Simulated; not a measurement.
Band-structure calculation, with input and output: B$_{6}$As

The run: band-structure calculation of B$_{6}$As (R-3m, 14 atoms in the cell). Method and program: DFT PBEsol, scalar-relativistic, plane waves, PAW, no spin polarisation.

The structure derives from a Materials Project entry. Figures and captions count atoms from 1; the log counts them from 0 in places.

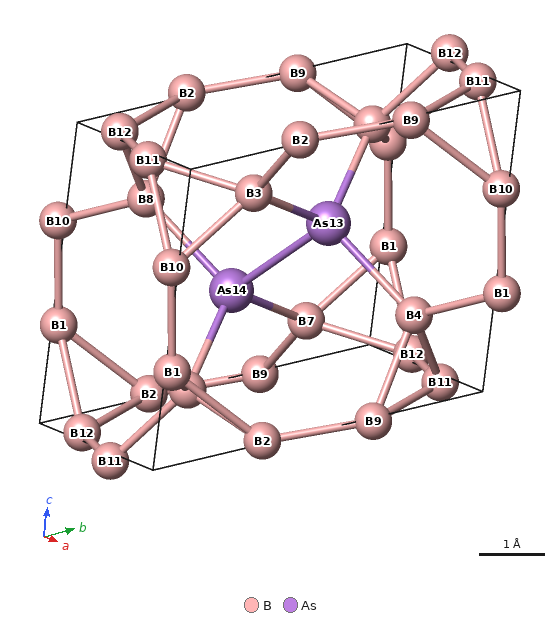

*The input geometry (ball-and-stick view of the cell of the calculation, seen slightly off an axis; atoms are numbered from 1 in the order of the input). An atom can appear more than once, as a periodic image.*

Near neighbours in the periodic cell (some may lie outside the picture): B has 6 B at 1.77 to 1.89 Å; B has 1 As at 1.99 Å and 5 B at 1.73 to 1.81 Å; As has 1 As at 2.39 Å and 3 B at 1.99 Å.

## Results in brief

```csv
quantity,value
outcome,converged
space group (tolerance 0.01 Å),R-3m (166)
electrons treated,66
free energy,−11460.4580 eV
Fermi energy,9.723 eV
gap on the k-point mesh,2.62 eV
gap on the band path,2.62 eV
pressure,−0.01 GPa
largest force (length of the vector),0.003 eV/Å
hardware,"4 threads of Intel Xeon @ 2.50GHz (Skylake/Cascade Lake), 189 GiB of memory available, shared host"
wall time,37 s (CPU time 2.3 min)
peak memory,0.79 GiB
```

## Input file
```yaml
crystal:
  lattice:
    - [3.0614183882, 1.7675107305, 3.9479069546]
    - [-3.0614183882, 1.7675107305, 3.9479069546]
    - [0.0, -3.535021461, 3.9479069546]
  atoms:
    - { symbol: B, position: [0.0156621714, 0.0156621714, 0.3246875867] }
    - { symbol: B, position: [0.0156621714, 0.3246875867, 0.0156621714] }
    - { symbol: B, position: [0.8217888303, 0.2725960766, 0.8217888303] }
    - { symbol: B, position: [0.8217888303, 0.8217888303, 0.2725960766] }
    - { symbol: B, position: [0.2725960766, 0.8217888303, 0.8217888303] }
    - { symbol: B, position: [0.7274039234, 0.1782111697, 0.1782111697] }
    - { symbol: B, position: [0.1782111697, 0.7274039234, 0.1782111697] }
    - { symbol: B, position: [0.1782111697, 0.1782111697, 0.7274039234] }
    - { symbol: B, position: [0.9843378286, 0.6753124133, 0.9843378286] }
    - { symbol: B, position: [0.9843378286, 0.9843378286, 0.6753124133] }
    - { symbol: B, position: [0.6753124133, 0.9843378286, 0.9843378286] }
    - { symbol: B, position: [0.3246875867, 0.0156621714, 0.0156621714] }
    - { symbol: As, position: [0.600801105, 0.600801105, 0.600801105] }
    - { symbol: As, position: [0.399198895, 0.399198895, 0.399198895] }
basis:
  ecutwfc: 420
kpoints:
  mp_grid: { grid: [6, 6, 6] }
  band_path:
    path:
      - [[0.0, 0.0, 0.0], [0.5, 0.5, 0.5], [0.69970485, 0.30029515, 0.5]]
      - [[0.5, -0.30029515, 0.30029515], [0.5, 0.0, 0.0], [0.0, 0.0, 0.0], [0.40014758, -0.40014758, 0.0]]
      - [[0.59985242, 0.0, 0.40014758], [0.5, 0.0, 0.5], [0.0, 0.0, 0.0]]
    npoints: 10
hamiltonian:
  xc: pbesol
scf:
  occupations: { method: gaussian, width: 0.02 }
  n_extra_bands: 35
output:
  forces: true
  stress: true
  eigenvalues: true
  populations: true
  dos: { projected: true, de: 0.02, nscf_kmesh: { grid: [9, 9, 9] } }
  bader: false
  write_density: true
  write_potential: true
  elf: true
  volumetric_format: npy
```

Run as:
```bash
dft run input.yaml --threads 4 --pin off --max-ram 10240MiB --backend cpu --events-out ev --progress --plain --runs-dir out
```

## What the program printed
```
scf.n_extra_bands = 35 over 33 filled bands (N_el = 66.0): the run solves 68 bands
Engine: dft, x86_64-unknown-linux-gnu
Pseudopotentials: kind: paw
Pseudopotential: B, paw, valence charge 3, recommended cutoff 420 eV (normal), B.paw
Pseudopotential: As, paw, valence charge 15, recommended cutoff 420 eV (normal), As.paw
Functional definition: PBEsol
  exchange = pbesol_x
  correlation = pbesol_c
Crystal: 14 atoms, lattice volume = 128.175 Å³
Basis set: ecut = 420 eV, 2497 PW (Γ), exchange–correlation on 72×72×72 points (8 copies of the dense FFT grid, shifted against one another)
Bands: 68, of which v1, the nominal top of the filled ones, is band 33 counted from 1 (32 counted from 0)
Symmetry: 12 space group operations
Space group: R-3m (ITA 166), of the structure as read, at distance tolerance 5.0e-5 Å
k-points: 32 of 216
Non-local potential: B, projectors of the file, l = 0: 2, l = 1: 2, l = 2: 1
Non-local potential: As, projectors of the file, l = 0: 2, l = 1: 2, l = 2: 3, l = 3: 1
PAW form: soft (Blöchl's): semilocal exchange-correlation on the pseudo side does not see the compensation charge
PAW frozen core: B, regenerated for the run's functional, and the local potential with it (the file was generated under x = pbe(κ = 0.804, μ = 0.2195149727645171), c = pbe(β = 0.06672455060314922))
PAW frozen core: As, regenerated for the run's functional, and the local potential with it (the file was generated under x = pbe(κ = 0.804, μ = 0.2195149727645171), c = pbe(β = 0.06672455060314922))
PAW one-centre angular grid: B, 110 points (default); XC on 64 Gauss nodes
PAW one-centre angular grid: As, 590 points (default); XC on 64 Gauss nodes
Initial density: superposition of atomic densities (neutral atoms: chi_scale 0, normalization atom), corrected by the library's trained network
Initial wavefunctions: pseudopotential atomic-orbital guess
Functional: x = pbesol(κ = 0.804, μ = 0.12345679012345678), c = pbesol(β = 0.046)
SCF iter   1: F=—  HF=-11460.476754 eV  |F-HF|=—  |Δ(HF+E_count)|=         —  Δρ=5.09e-3  dr2=5.34e-2  ethr=1.77e-3  ⟨swp⟩=6.0  Hψ=8938  notcnv=0  defer=275
preconditioner: auto → Resta (q_TF=auto, 2.443 Å⁻¹)  ε∞=2.9  [insulator: Δε(μ)=2.734 eV  Ē_g=15.962 eV  σ=0.020 eV  W_gap=1.00  n_scr=32 (ndim 8)  ℏωp=22.2 eV  f_vac=0.000  D(μ)=0.00/eV (n_scr^D=0)  ε∞_Penn≈2.9]
SCF iter   2: F=—  HF=-11460.460715 eV  |F-HF|=—  |Δ(HF+E_count)|=   1.60e-2  Δρ=2.69e-3  dr2=9.73e-3  ethr=8.09e-5  ⟨swp⟩=2.0  Hψ=2735  notcnv=0  defer=910
SCF iter   3: F=—  HF=-11460.458114 eV  |F-HF|=—  |Δ(HF+E_count)|=   2.60e-3  Δρ=6.65e-4  dr2=4.94e-4  ethr=1.47e-5  ⟨swp⟩=2.2  Hψ=2065  notcnv=0  defer=911
SCF iter   4: F=—  HF=-11460.458016 eV  |F-HF|=—  |Δ(HF+E_count)|=   9.75e-5  Δρ=1.65e-4  dr2=2.85e-5  ethr=7.48e-7  ⟨swp⟩=2.0  Hψ=2307  notcnv=0  defer=911
SCF iter   5: F=—  HF=-11460.458000 eV  |F-HF|=—  |Δ(HF+E_count)|=   1.61e-5  Δρ=4.24e-5  dr2=1.75e-6  ethr=4.31e-8  ⟨swp⟩=2.0  Hψ=2276  notcnv=0  defer=911
SCF iter   6: F=-11460.458001 eV  HF=-11460.458001 eV  |F-HF|=3.23e-8  |Δ(HF+E_count)|=   1.07e-6  Δρ=6.43e-6  dr2=7.55e-8  ethr=1.52e-10  ⟨swp⟩=12.8  Hψ=15525  notcnv=0
SCF 1 converged in 6 iterations: F = -11460.458001 eV  dr2 = 7.55e-8
  greatest PAW one-centre occupation: 0.999 electrons in one spin orbital (limit 2), on the As atom at site 13 (counted from 0), in its partial waves of l = 2
```

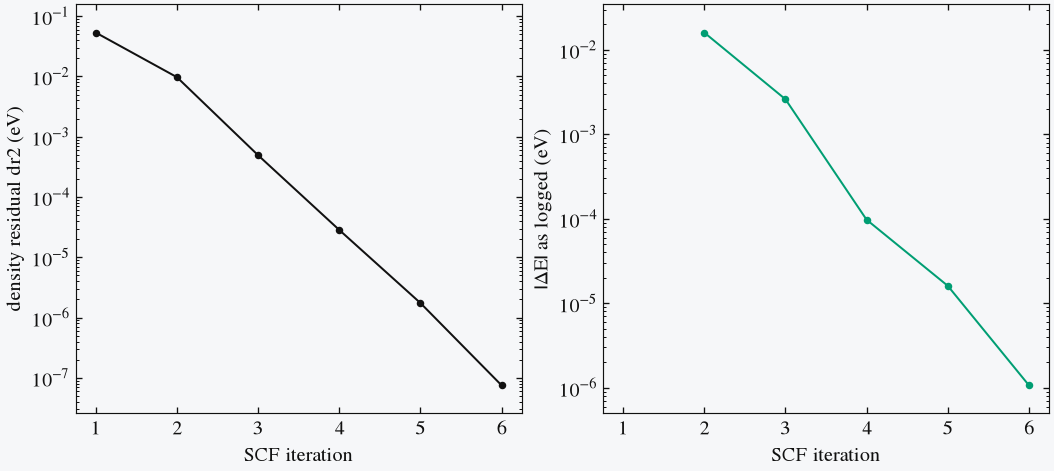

*Convergence of the self-consistent field: density residual dr2 and size of the energy change against the SCF iteration.*

The residual falls at every step.

```
NSCF: frozen V_eff on 73 k-points
NSCF: frozen V_eff on 85 k-points
SCF converged after 6 iterations
Free energy (F): -11460.458001 eV
Harris-Foulkes:  -11460.458001 eV  (|F-HF|=3.23e-8)
Internal energy: -11460.458001 eV  (E = F + TS)
E sigma→0 (E₀):  -11460.458001 eV
Fermi energy:    9.722709 eV
--- Per-component energies (eV) ---
  E_band       = -382.681416
  E_kinetic    = 805.429061
  E_local      = -4285.784857  (includes V_loc(G=0)·N_el)
  E_nonlocal   = -1198.511404
  E_hartree    = 2246.016269
  E_xc         = -545.619587
  E_vxc        = -621.543580  (∫ρ·V_xc dr)
  E_paw        = -4494.293284  (= ΣΔE_a)
  E_vpaw       = 425.700146  (= ΣTr[D̂ρ^β])
  E_aug_tail   = -0.000021  (compensation charges beyond the density's cutoff)
  E_ewald      = -3989.803568
  E_core_change = 2.109389  (= ΣΔE_core)
  E_smearing   = -0.000000  (= −TS)
  E_closure    = 0.000000  (closes the sum)
  Σ components = -11460.458001   (vs F -11460.458001, Δ=0.00e0)
--- Forces (eV/Å), atoms counted from 1 ---
  atom   1  B     -0.00000000     0.00325262    -0.00094128
  atom   2  B      0.00281685    -0.00162631    -0.00094128
  atom   3  B      0.00106185    -0.00061306     0.00084538
  atom   4  B      0.00000000     0.00122612     0.00084538
  atom   5  B     -0.00106185    -0.00061306     0.00084538
  atom   6  B      0.00106185     0.00061306    -0.00084538
  atom   7  B     -0.00106185     0.00061306    -0.00084538
  atom   8  B      0.00000000    -0.00122612    -0.00084538
  atom   9  B     -0.00281685     0.00162631     0.00094128
  atom  10  B      0.00000000    -0.00325262     0.00094128
  atom  11  B      0.00281685     0.00162631     0.00094128
  atom  12  B     -0.00281685    -0.00162631    -0.00094128
  atom  13  As    -0.00000000    -0.00000000    -0.00141477
  atom  14  As     0.00000000     0.00000000     0.00141477
  max |Σ_I F_I| component: 2.08e-17 eV/Å
--- Stress (GPa, compression-positive) ---
       -0.014633       0.000000       0.000000
        0.000000      -0.014633       0.000000
        0.000000       0.000000       0.000551
  P = ⅓ Tr σ = -0.0096 GPa (-0.096 kbar)
--- Band table (eV; the first three rows and the last of 32) ---
  k-point 0: bands = ["-26.2947", "-26.2040", "-26.2040", "-26.1536", "-26.1536", "-26.1462", "-26.1084", "-26.1084", "-26.1032", "-26.1032", "-6.3362", "-3.3752", "-1.6095", "-1.6095", "-1.5585", "-0.4601", "1.0285", "1.0285", "2.3103", "2.3103", "2.8738", "3.8596", "3.9696", "3.9696", "4.8725", "6.1444", "6.2568", "6.2568", "7.0740", "8.1963", "8.1963", "8.4089", "8.4089", "12.8605", "13.1270", "13.1270", "13.4261", "14.3461", "14.3461", "15.5232", "15.7809", "16.0038", "16.7572", "16.8297", "16.8297", "17.0195", "17.4283", "17.4283", "18.2284", "18.2284", "18.3885", "18.3885", "19.0487", "19.0487", "19.9152", "19.9152", "20.6218", "22.0524", "22.3650", "23.5112", "23.5112", "23.8276", "24.1728", "24.1728", "25.1871", "25.1871", "25.9617", "25.9617"]
  k-point 1: bands = ["-26.2947", "-26.2040", "-26.2039", "-26.1536", "-26.1536", "-26.1462", "-26.1085", "-26.1082", "-26.1033", "-26.1031", "-6.2299", "-3.6834", "-1.6845", "-1.6136", "-1.3784", "-0.6888", "1.1375", "1.3501", "2.0340", "2.5960", "2.9533", "3.2519", "4.4573", "4.8914", "5.1934", "5.5167", "5.7120", "6.3593", "7.4643", "7.8179", "8.0351", "8.0507", "8.4132", "12.5882", "12.9871", "13.4143", "13.5597", "14.3308", "14.4917", "15.3516", "15.4040", "15.7435", "16.4510", "16.7430", "16.8447", "17.1920", "17.3781", "17.9234", "18.0955", "18.2259", "18.2313", "18.9797", "19.3660", "19.4019", "20.2703", "20.9537", "21.1151", "21.5766", "22.8596", "23.0161", "23.1059", "23.5962", "23.8992", "24.2543", "24.9172", "25.0565", "25.4195", "25.5662"]
  k-point 2: bands = ["-26.2947", "-26.2042", "-26.2039", "-26.1537", "-26.1535", "-26.1462", "-26.1086", "-26.1079", "-26.1035", "-26.1029", "-5.9449", "-4.2938", "-1.8030", "-1.6178", "-1.0967", "-0.9372", "1.2064", "1.4878", "1.9162", "2.7987", "3.4329", "3.8516", "4.3225", "4.7416", "5.4752", "6.0125", "6.1272", "6.6964", "6.6967", "6.8560", "7.5053", "7.8038", "8.3992", "11.6820", "12.9112", "13.1422", "13.6033", "14.2712", "14.7789", "15.1334", "15.7330", "16.1483", "16.2654", "16.6291", "17.0900", "17.4329", "17.4497", "17.8598", "17.9948", "18.3244", "18.9433", "19.2962", "20.1970", "20.2490", "20.7492", "21.1379", "21.4697", "21.7629", "22.2766", "22.5531", "23.0303", "23.1198", "23.4399", "23.9279", "24.1448", "24.4800", "24.8785", "25.1635"]
  k-point 31: bands = ["-26.2947", "-26.2042", "-26.2042", "-26.1535", "-26.1535", "-26.1462", "-26.1078", "-26.1078", "-26.1035", "-26.1035", "-5.6309", "-3.8189", "-2.0774", "-1.9120", "-1.8952", "-1.8952", "0.7086", "0.7086", "3.1035", "3.1035", "3.5023", "4.7659", "5.6030", "5.6030", "5.8598", "5.8598", "6.6722", "6.7971", "7.5977", "7.5977", "7.6161", "7.6161", "8.3605", "11.0853", "12.1452", "12.1714", "13.0099", "13.0099", "14.4382", "14.4382", "14.8805", "15.0649", "15.2145", "15.2145", "15.6515", "15.6515", "18.1679", "18.2686", "18.2686", "19.1203", "19.4675", "19.4675", "19.5414", "19.5414", "20.0828", "22.5499", "22.7296", "22.7296", "22.8369", "22.8369", "22.8414", "23.8545", "23.8545", "24.1877", "24.6284", "24.6284", "24.7062", "25.9301"]
--- Löwdin populations: 14 sites ---
  site symbol       q [e]
     0      B      3.0426
     1      B      3.0426
     2      B      3.1332
     3      B      3.1332
     4      B      3.1332
     5      B      3.1332
     6      B      3.1332
     7      B      3.1332
     8      B      3.0426
     9      B      3.0426
    10      B      3.0426
    11      B      3.0426
    12     As     14.3323
    13     As     14.3323
  spilling = 0.004254 (of n_electrons = 66.000000)
```

## File populations.tsv
```
# site	symbol	l	j	q
# orbitals = lowdin
# n_electrons = 66.000000
# spilling = 0.004254
0	B	0_2S	-	0.658420
0	B	1_2P	-	2.384170
1	B	0_2S	-	0.658420
1	B	1_2P	-	2.384170
2	B	0_2S	-	0.638944
2	B	1_2P	-	2.494230
3	B	0_2S	-	0.638944
3	B	1_2P	-	2.494230
4	B	0_2S	-	0.638944
4	B	1_2P	-	2.494230
5	B	0_2S	-	0.638944
5	B	1_2P	-	2.494230
6	B	0_2S	-	0.638944
6	B	1_2P	-	2.494230
7	B	0_2S	-	0.638944
7	B	1_2P	-	2.494230
8	B	0_2S	-	0.658420
8	B	1_2P	-	2.384170
9	B	0_2S	-	0.658420
9	B	1_2P	-	2.384170
10	B	0_2S	-	0.658420
10	B	1_2P	-	2.384170
11	B	0_2S	-	0.658420
11	B	1_2P	-	2.384170
12	As	0_4S	-	1.297392
12	As	1_4P	-	3.042419
12	As	2_3D	-	9.992506
13	As	0_4S	-	1.297392
13	As	1_4P	-	3.042419
13	As	2_3D	-	9.992506
```

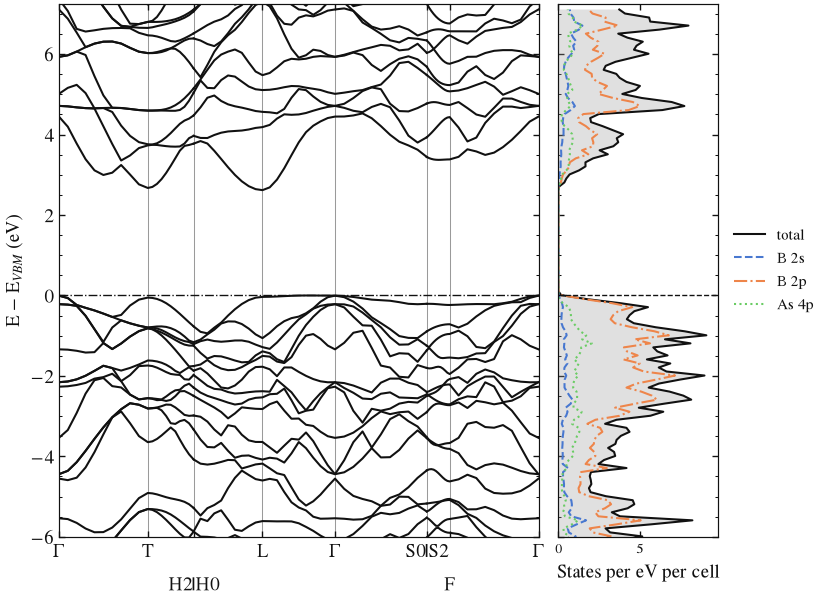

*Band structure along Γ–T–H2|H0–L–Γ–S0|S2–F–Γ and density of states (projected on Löwdin-orthogonalised atomic shells), with energies from the valence-band top.*

There is a gap of 2.62 eV on this path.

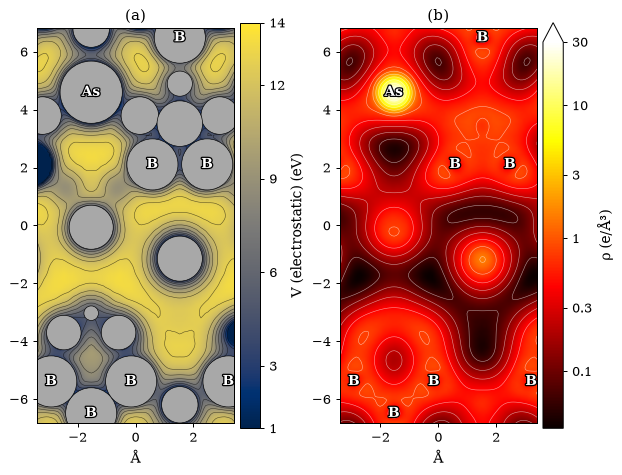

*(a) electrostatic potential (local pseudopotential plus Hartree) felt by an electron; (b) valence charge density (pseudo) on the (011) plane of the conventional cell. Grey discs, where drawn, cover atomic cores.*

B–B (1.77 Å): ρ at the midpoint is about 0.79 e/Å³, a local maximum along the line. B–B (1.89 Å): ρ is about 0.66 e/Å³ halfway. Away from the nuclei the density in this plane falls to 0.04 e/Å³ at its lowest. Outside the cores the potential energy rises away from the atoms and is highest about 1.8 Å from the nearest atoms; outside the discs it spans about 12 eV, and its zero is arbitrary. In a PAW calculation such maps are meaningful between the atoms, not at the nuclei.
